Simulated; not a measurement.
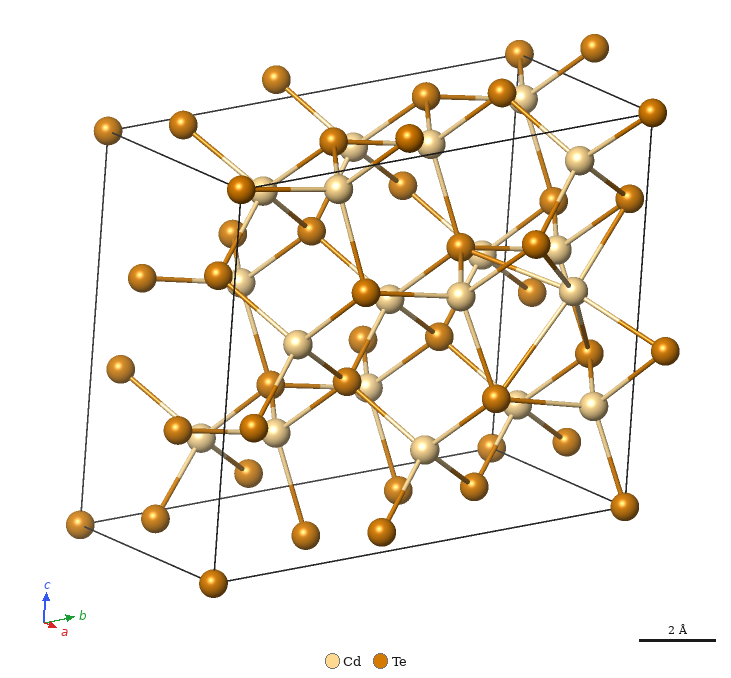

We look at a ball-and-stick model of the crystal slightly off an axis. Atoms at the boundary of the simulation cell (the box) are drawn once for each face, edge or corner they touch. Some atoms of the next cells are drawn as well.

- The material is Cd$_{19}$Te$_{18}$.
- There are 37 atoms in the cell: 19 Cd, 18 Te.

It goes back to a structure listed in the Materials Project, repeated into a supercell with a point defect put in. The atoms were relaxed in a fixed cell with DFT PBE, scalar-relativistic, plane waves, PAW.

Time and hardware: the PBE relaxation behind this needed 8.4 min on 4 threads of Intel Xeon 6975P-C (Granite Rapids). Shared host; development build.
